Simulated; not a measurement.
System: ZrO₂, space group P4_2/nmc (No. 137).

The given structure:
```xyz
6
Lattice="3.6015 0.0000 0.0000 0.0000 3.6015 0.0000 0.0000 0.0000 5.2281" Properties=species:S:1:pos:R:3 pbc="T T T"
Zr    0.0000    0.0000    0.0000
Zr    1.8007    1.8007    2.6141
O     0.0000    1.8007    1.0288
O     0.0000    1.8007    3.6428
O     1.8007    0.0000    1.5853
O     1.8007    0.0000    4.1994
```

Displacement pattern for amplitude 1 (x, y, z for each atom, in the order of the cell):
```json
{"atom": "Zr1", "x": "0.00", "y": "0.00", "z": "0.20"}
{"atom": "Zr2", "x": "0.00", "y": "0.00", "z": "-0.20"}
{"atom": "O3", "x": "0.00", "y": "0.00", "z": "-1.00"}
{"atom": "O4", "x": "0.00", "y": "0.00", "z": "1.00"}
{"atom": "O5", "x": "0.00", "y": "0.00", "z": "1.00"}
{"atom": "O6", "x": "0.00", "y": "0.00", "z": "-1.00"}
```

Method: a normal mode of the cell frozen into a crystal at growing amplitude, by plane-wave density functional theory with PAW datasets, free energies less that of the undisturbed cell, pressure positive in compression; scalar-relativistic. Level: r2SCAN, no spin polarisation.

| setting | value |
| --- | --- |
| wave cutoff | 500 eV |
| k mesh | 6×6×6 |
| occupations | Gaussian |
| smearing width | 0.05 eV |
| k shift | (0, 0, 0) (mesh steps) |
| start | relaxed |

The points at mode amplitude −0.225, −0.075, 0.15 and 0.3 follow from computed ones by symmetry.

What does the calculation give for the energy change, force along the mode, pressure and gap on the k mesh against mode amplitude? The mode amplitude takes the values −0.3000, −0.2250, −0.1500, −0.0750, 0.0000, 0.0375, 0.0750, 0.1125, 0.1500, 0.1875, 0.2250, 0.2625, 0.3000 Å.

The energy rises on both sides of the starting structure, which is therefore the lowest of these points. The energy change is 4448.6 meV/cell at mode amplitude −0.3000 Å and 4448.6 meV/cell at 0.3000 Å; the lowest computed point is at mode amplitude 0.0000 Å (0.0 meV/cell), in a single well. The force along the mode falls from 31.4 eV/Å at mode amplitude −0.3000 Å to −31.4 eV/Å at 0.3000 Å, and changes sign near 0.000 Å. The pressure goes from 18.7 GPa at mode amplitude −0.3000 Å to 18.7 GPa at 0.3000 Å, not monotonically, with a low of 0.0 GPa at 0.0000 Å. The gap on the k mesh stays open and runs from 2.618 eV at mode amplitude −0.3000 Å to 2.618 eV at 0.3000 Å, with its largest value, 4.619 eV, at 0.0000 Å.

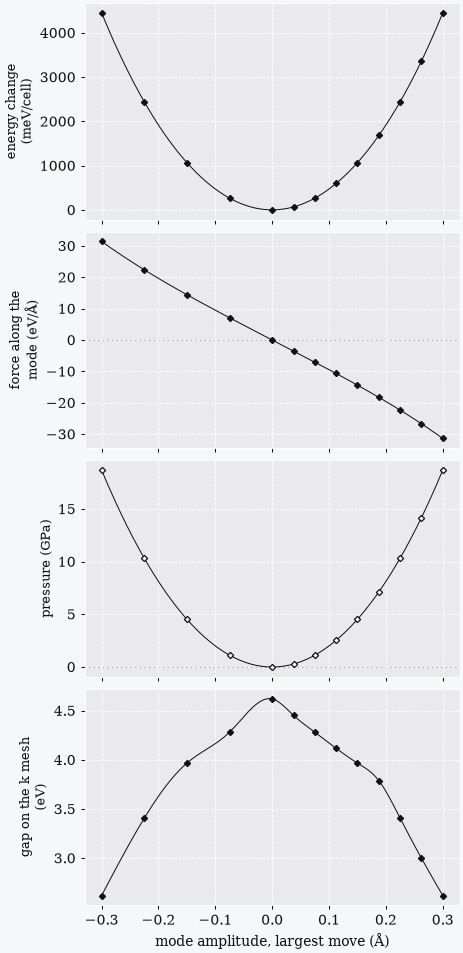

Time and hardware: 9 of the runs behind this (r2SCAN single point; inputs of 6 atoms) took 10 to 30 s of wall time each (median 10 s), on 1 to 2 threads of Arm Neoverse V1 or Intel Xeon at 2.5 GHz (Skylake/Cascade Lake). Launch command of the longest: `dft run input.yaml --threads 1 --pin off --max-ram 2560MiB --backend cpu --events-out ev --progress --plain --runs-dir out`. The hosts were shared with other jobs. The program was a development build.
